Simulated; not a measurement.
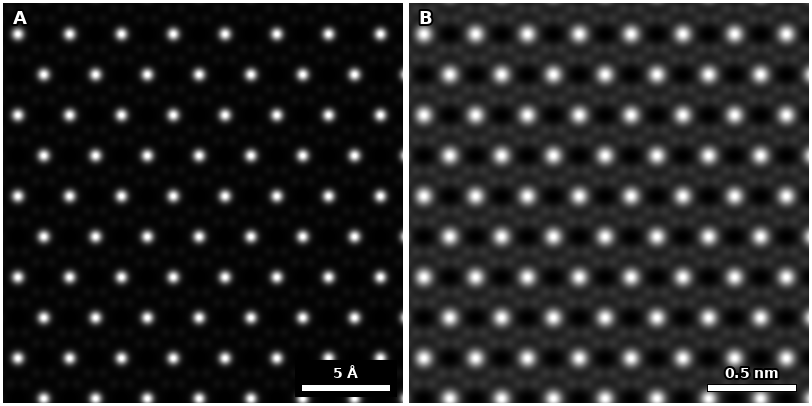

Two simulated images of the same area of ZrSiO4 (I4_1/amd, No. 141) along [110], with a probe of 0.56 Å. One is incoherent Z contrast (Z^1.7 per atom), the other the projected potential of neutral atoms blurred by the probe (iDPC-like, thin sample). Brightness is counted from the darkest point of the image. Structure used: the geometry relaxed with the program, DFT, PAW plane waves, r2scan.

Q: Which panel is which, and how can one tell?

A is the Z-contrast image and B the potential image. The columns of 1 O per repeat reach about 6 % of the brightest peak (1 Zr + 1 Si) in A but about 20 % in B, mainly since the potential grows much more slowly with atomic number. The O columns show clearly in B alone.

Time and hardware: the run behind this (12 atoms in its input) took 99 s on 2 threads of Arm Neoverse V1. The host was shared, and the program was a development build.
